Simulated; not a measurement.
Single-point calculation of Ir (part 2 of 2)

The same run, continued: Ir (slab, 12 atoms in the cell); DFT PBE, scalar-relativistic, plane waves, PAW, no spin polarisation; cutoff 420 eV, 4×4×1 k-mesh, Gaussian smearing of 0.1 eV. The structure derives from an entry of the Crystallography Open Database. It belongs to a series of runs on one base structure; here: the slab at its places in the relaxed adsorbed structure.

Geometry of the input (Å; fractional positions):
```
5.4739  0.0000  0.0000
-2.7370  4.7406  0.0000
0.0000  0.0000  22.4694
Ir 0.3333  0.1667  0.3560
Ir 0.3333  0.6667  0.3560
Ir 0.8333  0.1667  0.3560
Ir 0.8333  0.6667  0.3560
Ir 0.6666  0.3332  0.4529
Ir 0.6669  0.8336  0.4527
Ir 0.1667  0.3333  0.4530
Ir 0.1667  0.8336  0.4527
Ir 0.0000  0.5004  0.5496
Ir -0.0003  -0.0007  0.5498
Ir 0.5004  0.5004  0.5495
Ir 0.5002  0.0003  0.5495
```

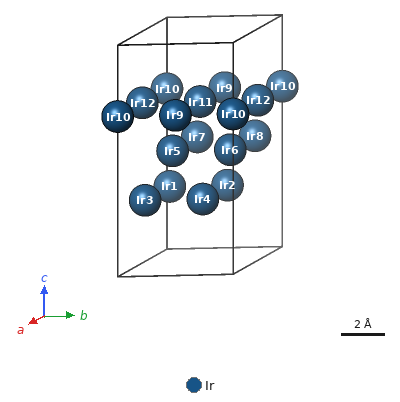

Figure 1. The structure as given in the input (spheres-only view of the cell of the calculation, with the vacuum cut short, seen slightly off an axis; atoms are numbered from 1 in the order of the input). An atom can appear more than once, as a periodic image.

Log, continued
```
--- Per-component energies (eV) ---
  E_band       = -5411.108850
  E_kinetic    = 7450.815474
  E_local      = -294472.977149  (includes V_loc(G=0)·N_el)
  E_nonlocal   = 876.805233
  E_hartree    = 143548.841661
  E_xc         = -3200.718918
  E_vxc        = -3580.557591  (∫ρ·V_xc dr)
  E_paw        = -110680.818478  (= ΣΔE_a)
  E_vpaw       = -2782.795560  (= ΣTr[D̂ρ^β])
  E_aug_tail   = 0.000672  (compensation charges beyond the density's cutoff)
  E_efield     = 0.000000  (sawtooth field / dipole correction)
  E_vefield    = 0.000005  (∫n·V_field dr)
  E_ewald      = 113261.918421
  E_smearing   = -0.112929  (= −TS)
  E_closure    = 0.000000  (closes the sum)
  Σ components = -143216.246014   (vs F -143216.246014, Δ=0.00e0)
--- Forces (eV/Å), atoms counted from 1 ---
  atom   1  Ir    -0.00774063     0.00914225     0.00012464
  atom   2  Ir     0.00008907    -0.01012806     0.00604443
  atom   3  Ir     0.00798940     0.00919478     0.00003069
  atom   4  Ir     0.00021130    -0.00354042    -0.01476983
  atom   5  Ir     0.00018191     0.02305339    -0.01651750
  atom   6  Ir     0.00035206    -0.01650815     0.04218693
  atom   7  Ir     0.00015945     0.00533745    -0.01565266
  atom   8  Ir    -0.00067783    -0.01659144     0.04202996
  atom   9  Ir     0.01352791    -0.01088348     0.00483844
  atom  10  Ir    -0.00047644     0.03465638    -0.07739009
  atom  11  Ir    -0.01387574    -0.01078443     0.00581340
  atom  12  Ir     0.00025992    -0.01294784     0.02320623
  max |Σ_I F_I| component: 5.54e-5 eV/Å
--- Band table (eV; the first three rows and the last of 10) ---
  k-point 0: bands = ["-89.1500", "-89.1123", "-89.1096", "-89.1059", "-88.6793", "-88.6764", "-88.6422", "-88.6403", "-88.6401", "-88.6398", "-88.6395", "-88.6335", "-46.2927", "-46.2909", "-46.2888", "-46.2527", "-46.1671", "-46.1643", "-46.1598", "-45.8526", "-45.8513", "-45.8505", "-45.8502", "-45.8493", "-45.8486", "-45.7554", "-45.7546", "-45.7536", "-45.7081", "-45.7079", "-45.4785", "-45.4374", "-45.4371", "-45.4368", "-45.4235", "-45.4229", "-45.4227", "-45.4058", "-45.4049", "-45.4029", "-45.3570", "-45.3561", "-45.3561", "-45.3532", "-45.3031", "-45.3030", "-45.2969", "-45.2969", "-6.3439", "-4.3166", "-3.9306", "-3.6081", "-3.6073", "-3.6066", "-3.3465", "-3.3455", "-3.3454", "-2.8208", "-2.8206", "-2.8184", "-2.4448", "-2.4437", "-2.4432", "-0.9095", "-0.9080", "-0.9077", "-0.1509", "-0.1504", "-0.1480", "0.0230", "0.0230", "0.0783", "0.2678", "0.3742", "0.3773", "0.3775", "0.3996", "0.4002", "0.8090", "0.8091", "1.0512", "1.0533", "1.0571", "2.4446", "2.4464", "2.4464", "2.5481", "2.5494", "2.5498", "2.5751", "2.6191", "2.6203", "3.3113", "3.3113", "4.0606", "4.0666", "4.0667", "4.0724", "4.2391", "4.2395", "4.2426", "4.4206", "4.4212", "4.6553", "4.6553", "4.6578", "4.6706", "4.6721", "4.6731", "5.1009", "5.1017", "5.1023", "5.2125", "5.2137", "5.2139", "6.8869", "6.8878", "6.8906", "7.1604", "7.1606", "7.1613", "8.7333", "8.9879"]
  k-point 1: bands = ["-89.1442", "-89.1166", "-89.1096", "-89.1075", "-88.6737", "-88.6709", "-88.6464", "-88.6446", "-88.6417", "-88.6398", "-88.6395", "-88.6346", "-46.2468", "-46.2467", "-46.2333", "-46.2108", "-46.1647", "-46.1529", "-46.1506", "-45.9051", "-45.9046", "-45.8303", "-45.8044", "-45.8035", "-45.8031", "-45.7713", "-45.7292", "-45.7286", "-45.7283", "-45.7071", "-45.4771", "-45.4766", "-45.4707", "-45.4701", "-45.4556", "-45.4176", "-45.4048", "-45.4018", "-45.3942", "-45.3934", "-45.3917", "-45.3788", "-45.3629", "-45.3603", "-45.3585", "-45.3452", "-45.3227", "-45.3155", "-5.7708", "-3.7487", "-3.6293", "-3.3808", "-3.1580", "-3.1579", "-3.1311", "-2.9806", "-2.9792", "-2.6403", "-2.5262", "-2.5235", "-2.1726", "-1.8798", "-1.8786", "-0.9472", "-0.9446", "-0.7717", "-0.6407", "-0.2941", "-0.1541", "-0.1505", "-0.0239", "-0.0026", "0.0938", "0.0982", "0.4572", "0.5190", "0.5889", "0.6145", "0.6888", "0.7578", "0.8770", "0.8799", "1.2856", "1.6494", "1.7551", "1.7579", "1.7634", "2.2498", "2.2509", "2.3241", "2.4222", "2.4315", "2.4403", "2.4430", "2.5944", "2.8464", "3.3539", "3.5703", "3.5719", "3.6201", "3.7487", "3.7775", "3.7793", "4.1259", "4.1523", "4.1533", "4.1913", "4.3516", "4.4565", "4.4750", "4.6915", "4.7597", "4.7614", "6.3735", "6.3736", "6.4556", "7.0597", "7.0603", "7.2026", "8.7118", "8.7147", "9.1366", "9.4753"]
  k-point 2: bands = ["-89.1303", "-89.1298", "-89.1096", "-89.1081", "-88.6612", "-88.6591", "-88.6586", "-88.6561", "-88.6418", "-88.6398", "-88.6395", "-88.6351", "-46.1911", "-46.1904", "-46.1842", "-46.1839", "-46.1418", "-46.1400", "-46.0142", "-46.0121", "-45.9733", "-45.9720", "-45.7803", "-45.7796", "-45.7478", "-45.7474", "-45.6836", "-45.6830", "-45.5805", "-45.5787", "-45.5608", "-45.5586", "-45.5390", "-45.5383", "-45.5272", "-45.5255", "-45.4171", "-45.4156", "-45.3763", "-45.3749", "-45.3739", "-45.3719", "-45.3714", "-45.3694", "-45.3620", "-45.3614", "-45.3594", "-45.3584", "-4.4351", "-4.4332", "-2.8861", "-2.8848", "-2.5427", "-2.5403", "-2.5049", "-2.5022", "-2.4149", "-2.4117", "-1.8142", "-1.8138", "-1.4797", "-1.4738", "-1.3519", "-1.3495", "-1.0449", "-1.0420", "-0.9606", "-0.9538", "-0.5226", "-0.5199", "0.0688", "0.0799", "0.3210", "0.3275", "0.3957", "0.4013", "0.4934", "0.4946", "0.7255", "0.7279", "0.7900", "0.7917", "0.8226", "0.8313", "0.8423", "0.8454", "1.0255", "1.0301", "1.6892", "1.6913", "2.0632", "2.0723", "2.1855", "2.1870", "2.4102", "2.4126", "2.5680", "2.5819", "2.7720", "2.7831", "3.2663", "3.2705", "3.3010", "3.3011", "3.4088", "3.4120", "4.1412", "4.1419", "4.5259", "4.5291", "4.8047", "4.8058", "5.8743", "5.8785", "6.7271", "6.7272", "7.4030", "7.4044", "8.6086", "8.6205", "9.2712", "9.2736", "10.2825"]
  k-point 9: bands = ["-89.1321", "-89.1277", "-89.1114", "-89.1068", "-88.6607", "-88.6596", "-88.6590", "-88.6558", "-88.6411", "-88.6402", "-88.6400", "-88.6350", "-46.1934", "-46.1880", "-46.1866", "-46.1816", "-46.1439", "-46.1382", "-46.0146", "-46.0112", "-45.9743", "-45.9711", "-45.7823", "-45.7778", "-45.7485", "-45.7467", "-45.6839", "-45.6828", "-45.5810", "-45.5780", "-45.5611", "-45.5584", "-45.5393", "-45.5380", "-45.5272", "-45.5253", "-45.4175", "-45.4152", "-45.3762", "-45.3755", "-45.3745", "-45.3711", "-45.3709", "-45.3691", "-45.3622", "-45.3613", "-45.3595", "-45.3588", "-4.4371", "-4.4313", "-2.8874", "-2.8836", "-2.5450", "-2.5382", "-2.5068", "-2.5002", "-2.4170", "-2.4100", "-1.8166", "-1.8113", "-1.4787", "-1.4748", "-1.3542", "-1.3471", "-1.0443", "-1.0422", "-0.9591", "-0.9553", "-0.5237", "-0.5187", "0.0706", "0.0784", "0.3206", "0.3275", "0.3944", "0.4039", "0.4888", "0.4986", "0.7226", "0.7309", "0.7843", "0.7966", "0.8255", "0.8293", "0.8374", "0.8494", "1.0257", "1.0301", "1.6885", "1.6922", "2.0658", "2.0696", "2.1855", "2.1874", "2.4096", "2.4132", "2.5706", "2.5796", "2.7727", "2.7823", "3.2672", "3.2699", "3.2987", "3.3031", "3.4090", "3.4114", "4.1400", "4.1434", "4.5252", "4.5302", "4.8029", "4.8070", "5.8735", "5.8790", "6.7253", "6.7291", "7.4027", "7.4048", "8.6123", "8.6158", "9.2697", "9.2753", "10.2827"]
```

Key numbers

| quantity | value |
| --- | --- |
| outcome | converged |
| electrons treated | 204 |
| free energy | −143216.2460 eV |
| work function, top face | 5.30 eV |
| work function, bottom face | 5.30 eV |
| Fermi energy | 3.758 eV |
| gap on the k-point mesh | none (metallic) |
| work function (upper face) | 5.30 eV |
| largest force (length of the vector) | 0.085 eV/Å |
| hardware | 4 threads of AMD EPYC (Zen 5), 32 GiB of memory available, shared host |
| wall time | 6.5 s (CPU time 25 s) |
| peak memory | 1.7 GiB |

Spin–orbit coupling is left out, which matters for Ir.
